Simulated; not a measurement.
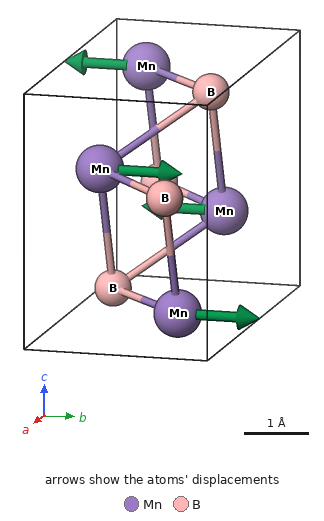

The lowest optical mode of a crystal of MnB, space group Pnma (No. 62), at the zone centre. The green arrows are the displacements of the atoms (eigenvector over the root of the mass), of arbitrary overall length and sign. A ball-and-stick model of the cell of the calculation, seen slightly off an axis.

These are results of DFT PBE, scalar-relativistic, plane waves, PAW, not measurements. Settings: plane-wave cutoff 420 eV; k-point mesh 8 × 12 × 10; occupations gaussian; smearing width 0.2 eV; collinear spin.

The frequencies depend somewhat on the k-mesh and the smearing.

Is the structure stable against all modes at this point?

Answer. Yes: this softest mode has a real frequency, and so have all others here. That speaks for this wave vector alone: the rest of the zone isn't judged here. This is the B₃g mode at 28.8 meV, the lowest optical level, Raman-active by symmetry. The B atoms hardly move; all motion is along b; atoms of one kind move against one another, with no net shift of their sublattice.

Run time: the PBE phonon run behind this took 30 min of wall time on one thread of AMD EPYC 9R45 (Zen 5), with a peak memory of 2.2 GiB. The command was `dft run input.yaml --threads 1 --pin off --max-ram 2560MiB --backend cpu --events-out ev --progress --plain --runs-dir out`. The host was shared, so the time is rough. The program was a development build.
